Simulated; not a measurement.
# Run report: Ta₂₃TiN₂₄ (charge −1), single-point calculation (part 1 of 2)

- system: Ta₂₃TiN₂₄ (defect cell, 48 atoms in the cell, total charge −1)
- method: DFT PBE, scalar-relativistic, plane waves, PAW, spin-polarised

The structure derives from an entry of the Crystallography Open Database.

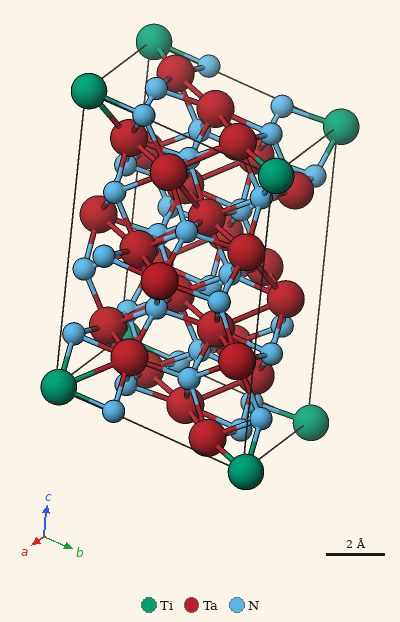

**Figure 1.** The input geometry (ball-and-stick view of the cell of the calculation, seen slightly off an axis). An atom can appear more than once, as a periodic image.

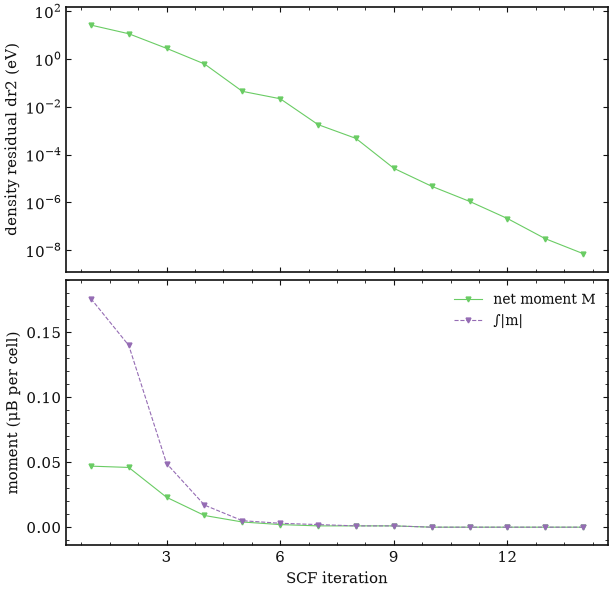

**Figure 2.** Convergence of the self-consistent field: density residual dr2 and magnetic moment against the SCF iteration. The residual falls at every step. The net moment stays at 0.0 μB per cell, and ∫|m| falls to zero.

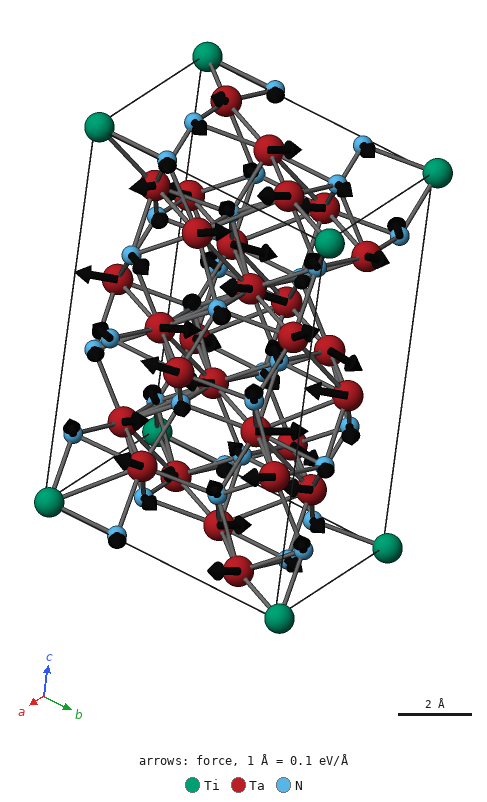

**Figure 3.** Forces on the atoms as black arrows (ball-and-stick view of the cell of the calculation, seen slightly off an axis). The largest act on Ta5, Ta9 (0.15 eV/Å); Ta14 (0.13 eV/Å); Ta8, Ta19, Ta20 (0.12 eV/Å); Ta2, Ta7, Ta16, Ta18, Ta21, Ta22 (0.11 eV/Å), among others. Atoms are counted from 1 in the order of the input and aren't labelled in the picture. The geometry is not a stationary point of this energy.

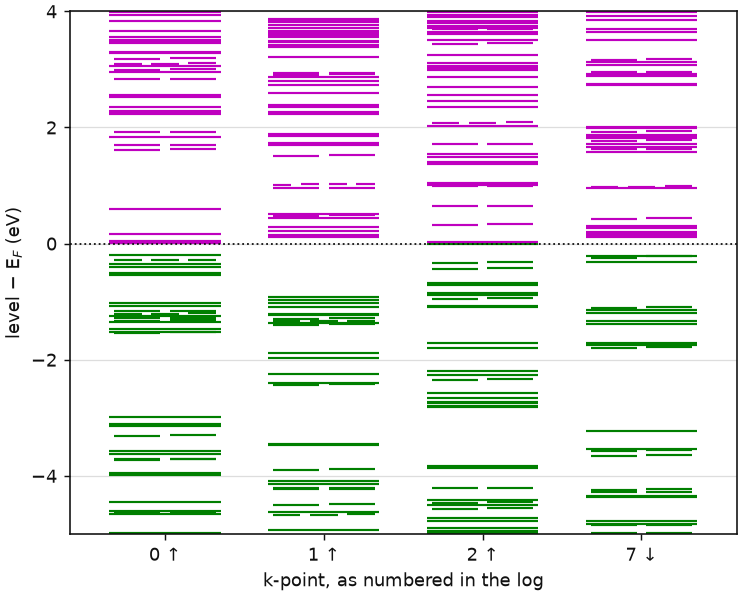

**Figure 4.** Kohn–Sham levels near the Fermi level (dotted) at the few k-points that the log prints; levels within 0.02 eV of each other stand side by side. The system is metallic on the full mesh.

These pictures come from the run below.

**Input file**
```yaml
crystal:
  lattice:
    - [-4.572, 2.639645, 4.918]
    - [4.572, -2.639645, 4.918]
    - [4.572, 7.918936, -4.918]
  atoms:
    - { symbol: Ti, position: [-0.0202272564, 0.011793312, -0.0008183045], spin: 0.2 }
    - { symbol: Ta, position: [0.4777675928, 0.5135122304, -0.0006654515] }
    - { symbol: Ta, position: [0.3530239258, 0.8191221955, 0.165195514] }
    - { symbol: Ta, position: [0.8548548421, 0.3188018815, 0.1667262502] }
    - { symbol: Ta, position: [0.644053916, 0.6804473227, 0.3323290417] }
    - { symbol: Ta, position: [0.1446247645, 0.1801902876, 0.3321930074] }
    - { symbol: Ta, position: [0.0222879901, 0.4849492482, 0.4997562504] }
    - { symbol: Ta, position: [0.5219343853, -0.0153990497, 0.4990449933] }
    - { symbol: Ta, position: [0.3109985857, 0.347406461, 0.666225835] }
    - { symbol: Ta, position: [0.8117032722, 0.84724936, 0.6663222165] }
    - { symbol: Ta, position: [0.687618612, 0.1513583645, 0.8320453654] }
    - { symbol: Ta, position: [0.1872307742, 0.6532400318, 0.8334706045] }
    - { symbol: Ta, position: [0.2586937036, 0.2238967647, -0.000817205] }
    - { symbol: Ta, position: [0.7669310948, 0.7332720043, -0.0007942973] }
    - { symbol: Ta, position: [0.5680895498, 0.1045424735, 0.1650434737] }
    - { symbol: Ta, position: [0.0680999572, 0.6025230292, 0.1644640567] }
    - { symbol: Ta, position: [0.9303467542, 0.8940105246, 0.3313112003] }
    - { symbol: Ta, position: [0.4302042759, 0.3934063866, 0.3318485387] }
    - { symbol: Ta, position: [0.2356877224, 0.7712753755, 0.4995995315] }
    - { symbol: Ta, position: [0.7354566109, 0.2711000488, 0.4992443111] }
    - { symbol: Ta, position: [0.5983386694, 0.5619439065, 0.6673033176] }
    - { symbol: Ta, position: [0.0976140437, 0.0607293395, 0.6666001586] }
    - { symbol: Ta, position: [0.9030598936, 0.4375062586, 0.834415915] }
    - { symbol: Ta, position: [0.4025004442, 0.9388794444, 0.8337486709] }
    - { symbol: "N", position: [0.2702826396, 0.1071869679, 0.164953809], spin: 0.2 }
    - { symbol: "N", position: [0.7720791916, 0.6092987015, 0.1648680972] }
    - { symbol: "N", position: [0.6409703982, 0.9761339316, 0.3316097811] }
    - { symbol: "N", position: [0.1410444323, 0.476204936, 0.3326728926] }
    - { symbol: "N", position: [0.9396025605, 0.7743235719, 0.4984866937] }
    - { symbol: "N", position: [0.4402770674, 0.275154213, 0.5000016611] }
    - { symbol: "N", position: [0.3088469963, 0.6439017793, 0.6671233782] }
    - { symbol: "N", position: [0.8077662692, 0.1428682412, 0.66611861] }
    - { symbol: "N", position: [0.6064707669, 0.4436299094, 0.8336820505] }
    - { symbol: "N", position: [0.1046900501, 0.9414160383, 0.833549772], spin: 0.2 }
    - { symbol: "N", position: [0.9726622688, 0.3021617324, -0.0005643801], spin: 0.2 }
    - { symbol: "N", position: [0.4753005287, 0.809083719, -0.0006552902] }
    - { symbol: "N", position: [0.3573014919, 0.5216969434, 0.1651693881] }
    - { symbol: "N", position: [0.8607295482, 0.024335641, 0.163019575], spin: 0.2 }
    - { symbol: "N", position: [0.7264824827, 0.3911894123, 0.3327632213] }
    - { symbol: "N", position: [0.2258239852, 0.889688039, 0.3323719495] }
    - { symbol: "N", position: [0.0251891876, 0.1883913513, 0.4994135714] }
    - { symbol: "N", position: [0.5251546713, 0.6881746336, 0.4991513675] }
    - { symbol: "N", position: [0.3931409199, 0.0578250282, 0.6660504833] }
    - { symbol: "N", position: [0.8928326856, 0.5565613331, 0.6664260028] }
    - { symbol: "N", position: [0.6970217598, 0.8605972069, 0.8354426736], spin: 0.2 }
    - { symbol: "N", position: [0.1915507895, 0.355730235, 0.8333731543] }
    - { symbol: "N", position: [0.0601357374, 0.724406885, -0.0006183195], spin: 0.2 }
    - { symbol: "N", position: [0.5587725935, 0.2252390596, -0.0006242902] }
magnetization:
  spin_polarized: true
total_charge: -1
basis:
  ecutwfc: 420
  fft_grid_basis: typed
kpoints:
  mp_grid: { grid: [2, 2, 2] }
hamiltonian:
  xc: pbe
  pseudopotentials: { kind: paw }
scf:
  occupations: { method: gaussian, width: 0.05 }
output:
  forces: true
  stress: false
  eigenvalues: true
  bader: true
  write_density: true
  volumetric_format: npy
  populations: true
```

Run as:
```bash
dft run input.yaml --threads 8 --pin off --max-ram 16384MiB --backend cpu --events-out ev --progress --plain --runs-dir out
```

**The program's output**
```
Engine: dft, aarch64-unknown-linux-gnu
Pseudopotentials: kind: paw
Pseudopotential: Ti, paw, valence charge 12, recommended cutoff 420 eV (normal), Ti.paw
Pseudopotential: Ta, paw, valence charge 13, recommended cutoff 420 eV (normal), Ta.paw
Pseudopotential: N, paw, valence charge 5, recommended cutoff 420 eV (normal), N.paw
Functional definition: PBE
  parameter kappa = 0.804
  parameter beta = 0.06672455060314922
  exchange = pbe_x(kappa = kappa, mu = beta*pi^2/3)
  correlation = pbe_c(beta = beta)
Crystal: 48 atoms, lattice volume = 474.821 Å³
Basis set: ecut = 420 eV, 9315 PW (Γ), exchange–correlation on 100×100×144 points (8 copies of the dense FFT grid, shifted against one another)
Bands: 265, of which v1, the nominal top of the filled ones, is band 216 counted from 1 (215 counted from 0)
Symmetry: 1 space group operations
Space group: P1 (ITA 1), of the structure as read, at distance tolerance 7.8e-5 Å
Magnetic group: BNS 1.1 (UNI 1), of the structure as read, at distance tolerance 7.8e-5 Å
k-points: 8
Non-local potential: Ti, projectors of the file, l = 0: 3, l = 1: 2, l = 2: 3, l = 3: 1
Non-local potential: Ta, projectors of the file, l = 0: 3, l = 1: 2, l = 2: 2, l = 3: 1
Non-local potential: N, projectors of the file, l = 0: 2, l = 1: 2, l = 2: 1
PAW form: soft (Blöchl's): semilocal exchange-correlation on the pseudo side does not see the compensation charge
PAW one-centre angular grid: Ti, 590 points (default); XC on 64 Gauss nodes
PAW one-centre angular grid: Ta, 590 points (default); XC on 64 Gauss nodes
PAW one-centre angular grid: N, 110 points (default); XC on 64 Gauss nodes
Initial density: superposition of atomic densities (chi_scale 0.1, normalization cell, long waves kept (reshape's long-wave potential 0.06 eV rms))
Starting moments: Σ|m| = 1.4 μB on 7 of 48 sites
Initial wavefunctions: pseudopotential atomic-orbital guess
Functional: x = pbe(κ = 0.804, μ = 0.2195149727645171), c = pbe(β = 0.06672455060314922)
SCF iter   1: F=—  HF=-240134.377825 eV  |F-HF|=—  |Δ(HF+E_count)|=         —  Δρ=3.31e-2 (↑3.31e-2 ↓3.05e-2)  dr2=2.65e1  dr2_m=1.24e-1  M=0.047 μB ∫|m|=0.176 μB  β_m=0.30  ethr=3.10e-3  ⟨swp⟩=6.0  Hψ=15612  notcnv=0  defer=290
Mixer restart at iter 1: flushing history
preconditioner: auto → Kerker (q_TF=auto, 2.686 Å⁻¹)  [metal: Δε(μ)=0.006 eV  Ē_g=10.026 eV  σ=0.050 eV  W_gap=0.07  n_scr=154 (ndim 8)  ℏωp=26.4 eV  f_vac=0.000  D(μ)=13.52/eV (n_scr^D=102)]
spin=Collinear: Kerker preconditioning applied to the charge; magnetization (m = ρ↑ − ρ↓) channel mixes plain (no charge-response kernel on spin).
SCF iter   2: F=—  HF=-240139.502500 eV  |F-HF|=—  |Δ(HF+E_count)|=    5.12e0  Δρ=2.28e-2 (↑2.28e-2 ↓2.25e-2)  dr2=1.15e1  dr2_m=6.46e-2  M=0.046 μB ∫|m|=0.140 μB  β_m=0.60  ethr=3.10e-3  ⟨swp⟩=2.0  Hψ=4966  notcnv=0  defer=589
SCF iter   3: F=—  HF=-240154.047847 eV  |F-HF|=—  |Δ(HF+E_count)|=    1.45e1  Δρ=9.16e-3 (↑8.42e-3 ↓9.16e-3)  dr2=2.81e0  dr2_m=2.68e-3  M=0.023 μB ∫|m|=0.049 μB  β_m=0.80  ethr=2.67e-3  ⟨swp⟩=2.1  Hψ=5880  notcnv=0  defer=640
SCF iter   4: F=—  HF=-240154.717639 eV  |F-HF|=—  |Δ(HF+E_count)|=   6.70e-1  Δρ=4.19e-3 (↑4.17e-3 ↓4.19e-3)  dr2=6.26e-1  dr2_m=7.63e-5  M=0.009 μB ∫|m|=0.017 μB  β_m=0.86  ethr=6.51e-4  ⟨swp⟩=3.0  Hψ=6400  notcnv=0  defer=640
SCF iter   5: F=—  HF=-240154.621147 eV  |F-HF|=—  |Δ(HF+E_count)|=   9.65e-2  Δρ=1.43e-3 (↑1.43e-3 ↓1.41e-3)  dr2=4.47e-2  dr2_m=1.67e-6  M=0.004 μB ∫|m|=0.005 μB  β_m=0.91  ethr=1.45e-4  ⟨swp⟩=2.2  Hψ=7008  notcnv=0  defer=640
SCF iter   6: F=—  HF=-240154.633855 eV  |F-HF|=—  |Δ(HF+E_count)|=   1.27e-2  Δρ=7.58e-4 (↑7.42e-4 ↓7.58e-4)  dr2=2.19e-2  dr2_m=1.09e-6  M=0.002 μB ∫|m|=0.003 μB  β_m=0.96  ethr=1.04e-5  ⟨swp⟩=2.0  Hψ=7458  notcnv=0  defer=640
SCF iter   7: F=—  HF=-240154.635039 eV  |F-HF|=—  |Δ(HF+E_count)|=   1.18e-3  Δρ=2.71e-4 (↑2.70e-4 ↓2.71e-4)  dr2=1.81e-3  dr2_m=4.82e-8  M=0.001 μB ∫|m|=0.002 μB  β_m=0.98  ethr=5.07e-6  ⟨swp⟩=2.0  Hψ=6228  notcnv=0  defer=640
SCF iter   8: F=—  HF=-240154.636320 eV  |F-HF|=—  |Δ(HF+E_count)|=   1.28e-3  Δρ=1.11e-4 (↑1.10e-4 ↓1.11e-4)  dr2=4.79e-4  dr2_m=2.58e-8  M=0.001 μB ∫|m|=0.001 μB  β_m=0.99  ethr=4.18e-7  ⟨swp⟩=2.0  Hψ=7342  notcnv=0  defer=640
SCF iter   9: F=—  HF=-240154.636358 eV  |F-HF|=—  |Δ(HF+E_count)|=   3.79e-5  Δρ=3.75e-5 (↑3.75e-5 ↓3.73e-5)  dr2=2.69e-5  dr2_m=3.63e-9  M=0.001 μB ∫|m|=0.001 μB  β_m=0.99  ethr=1.11e-7  ⟨swp⟩=2.0  Hψ=5974  notcnv=0  defer=640
SCF iter  10: F=—  HF=-240154.636370 eV  |F-HF|=—  |Δ(HF+E_count)|=   1.26e-5  Δρ=1.53e-5 (↑1.53e-5 ↓1.53e-5)  dr2=4.76e-6  dr2_m=6.35e-10  M=0.000 μB ∫|m|=0.000 μB  β_m=0.95  ethr=6.23e-9  ⟨swp⟩=2.0  Hψ=6220  notcnv=0  defer=640
SCF iter  11: F=—  HF=-240154.636371 eV  |F-HF|=—  |Δ(HF+E_count)|=   8.82e-8  Δρ=5.65e-6 (↑5.65e-6 ↓5.62e-6)  dr2=1.11e-6  dr2_m=2.43e-10  M=0.000 μB ∫|m|=0.000 μB  β_m=0.91  ethr=1.10e-9  ⟨swp⟩=2.0  Hψ=6170  notcnv=0  defer=640
SCF iter  12: F=—  HF=-240154.636370 eV  |F-HF|=—  |Δ(HF+E_count)|=   1.27e-7  Δρ=2.04e-6 (↑2.01e-6 ↓2.04e-6)  dr2=2.13e-7  dr2_m=8.65e-11  M=0.000 μB ∫|m|=0.000 μB  β_m=0.95  ethr=2.57e-10  ⟨swp⟩=2.0  Hψ=6076  notcnv=0  defer=640
SCF iter  13: F=—  HF=-240154.636370 eV  |F-HF|=—  |Δ(HF+E_count)|=   8.85e-9  Δρ=9.89e-7 (↑9.89e-7 ↓9.66e-7)  dr2=3.05e-8  dr2_m=1.78e-11  M=0.000 μB ∫|m|=0.000 μB  β_m=0.90  ethr=4.94e-11  ⟨swp⟩=2.0  Hψ=6222  notcnv=0  defer=640
SCF iter  14: F=-240154.636370 eV  HF=-240154.636370 eV  |F-HF|=6.02e-9  |Δ(HF+E_count)|=  1.16e-10  Δρ=4.71e-7 (↑4.71e-7 ↓4.62e-7)  dr2=7.21e-9  dr2_m=2.96e-12  M=0.000 μB ∫|m|=0.000 μB  ethr=7.05e-12  ⟨swp⟩=10.1  Hψ=17199  notcnv=0
SCF 1 converged in 14 iterations: F = -240154.636370 eV  dr2 = 7.21e-9
  greatest PAW one-centre occupation: 0.999 electrons in one spin orbital (limit 2), on the Ta atom at site 9 (counted from 0), in its partial waves of l = 0
WARN: the starting moments were not kept: the SCF closed with an absolute magnetisation of 2.4e-5 μB, where they sum to 1.4 μB in size (7 sites). That is at most 0.1 of that sum. Measured as dr2_m measures the in/out step, that magnetisation stands 9.0e-12 eV from none, at or under the dr2_threshold of 1.0e-7 eV: it is no larger than a step whose dr2_m would equal this threshold. The system may hold no moment; this SCF shows only that its start led to no more than that. To try another start: raise the starting moments (crystal.atoms[].spin, magnetization.per_species, magnetization.initial_magnetization, or on a non-collinear deck that types none of these the spinor_matrix: blocks that start its atoms; where the total moment is fixed, keep their sum and leave initial_magnetization as it is; typed ones take the place of any that the run laid by itself, positive ones on a crystal's lanthanoids without a Hubbard term where scf.initial_density.shell_occupations: [] is typed) or, if the notice of its spin-set hold's release reads "site moments contracting" or "site moments show no strong build", lengthen the hold (scf.mixing.spin_hold: { on: { confirm: 4 } }). Each may lead to a state that holds a moment. A second SCF, from the converged charge density, with the starting moments and any scf.initial_density.shell_occupations laid on it anew, would have followed, and was not run: the deck does not ask for one (magnetization.retry_lost_moments is false, the default). To let it run, set magnetization.retry_lost_moments: true and run the deck again, where that key's refused combinations let it; where memory then withholds it, that run's warning says so.
SCF converged after 14 iterations
Magnetization: 0.0000 μB (216.0000 up, 216.0000 down)
Absolute magnetization: 0.0000 μB (∫|ρ↑−ρ↓|, with the PAW one-centre terms)
Spin contamination: 0.0000 ħ² per cell (⟨S²⟩ above its minimum at these occupations)
Per-site moments (μB) at R_I (Å): [(1.5284060692332313e-6, 0.8656163559376495), (1.7981851778697122e-7, 0.8802242608664534), (3.2430989943579615e-7, 0.8830957379993769), (3.741256307015117e-7, 0.8729239786717784), (5.515665365021914e-7, 0.8817160320344646), (4.811586275926524e-7, 0.8811724133005768), (6.117242915332598e-7, 0.8828091481381175), (6.152199893481657e-7, 0.8831077688018696), (5.519356731921122e-7, 0.8816899686661697), (4.7190004669527126e-7, 0.8810138371470772), (3.7563865088876665e-7, 0.8724438454692262), (3.306738464331982e-7, 0.8835015617744204), (3.642762010117901e-7, 0.8777873179288819), (2.7362735771109193e-7, 0.8746719299004467), (4.266839409609868e-7, 0.8868102269878316), (3.7286894026098096e-7, 0.8832280475930706), (4.045602736041523e-7, 0.8789783747640006), (3.862054932670842e-7, 0.8810360986817938), (4.295452081476717e-7, 0.8803951436571125), (4.1365425271868085e-7, 0.88049500058614), (4.212044009533937e-7, 0.8789569417755926), (3.7366877842019997e-7, 0.8809641517759198), (3.543455303973544e-7, 0.8832064030106579), (4.244846302477681e-7, 0.8866456689765919), (6.67883855477092e-8, 0.8780343605131934), (7.940875021066563e-8, 0.8832280475930706), (4.249892288925712e-8, 0.8817160320344646), (6.173212406534552e-8, 0.8811724133005768), (4.745066732057312e-8, 0.8803951436571125), (4.044923190461832e-8, 0.88049500058614), (3.7466616631325536e-8, 0.8816899686661697), (6.835521534409205e-8, 0.8810138371470772), (7.290177210781814e-8, 0.8832064030106579), (6.824960022325104e-8, 0.8777873179288819), (3.9903966544368686e-8, 0.8656163559376495), (1.73660566478697e-8, 0.8802242608664534), (2.0660260343520834e-8, 0.8861617165608608), (6.074419986730005e-8, 0.8729239786717784), (7.865667998190293e-8, 0.8810360986817938), (6.08988297230253e-8, 0.8789783747640006), (4.5689645883369175e-8, 0.8828091481381175), (3.896448262413214e-8, 0.8831077688018696), (7.523326364412496e-8, 0.8809641517759198), (6.729600861412435e-8, 0.8789569417755926), (5.620719494619648e-8, 0.8724438454692262), (2.3167116417682434e-8, 0.8863270719173433), (8.207903610392276e-8, 0.8746719299004467), (1.9057854662008868e-8, 0.8867531526096512)]
Free energy (F): -240154.636370 eV
Harris-Foulkes:  -240154.636370 eV  (|F-HF|=6.02e-9)
Internal energy: -240154.598969 eV  (E = F + TS)
E sigma→0 (E₀):  -240154.617670 eV
Entropy (-TS):   -0.037401 eV (-0.779 meV/atom)
Fermi energy:    22.200037 eV
--- Per-component energies (eV) ---
  E_band       = -472.586880
  E_kinetic    = 12173.267544
  E_local      = -14079.205211  (includes V_loc(G=0)·N_el)
  E_nonlocal   = 1498.005332
  E_hartree    = 5011.874939
  E_xc         = -6672.543687
  E_vxc        = -6793.538159  (∫ρ·V_xc dr)
  E_paw        = -197278.294788  (= ΣΔE_a)
  E_vpaw       = -3294.874247  (= ΣTr[D̂ρ^β])
  E_aug_tail   = 0.006455  (compensation charges beyond the density's cutoff)
  E_ewald      = -40807.709553
  E_smearing   = -0.037401  (= −TS)
  E_closure    = 0.000000  (closes the sum)
  E_deformation_potential = -30.229727  (in the stress; not in F)
  Σ components = -240154.636370   (vs F -240154.636370, Δ=0.00e0)
```

Run time: the run behind this (48 atoms in its input) took 2.1 min of wall time on 8 threads of Arm Neoverse V2, with a peak memory of 4.9 GiB. The host was shared, so the time is rough. The program was a development build.
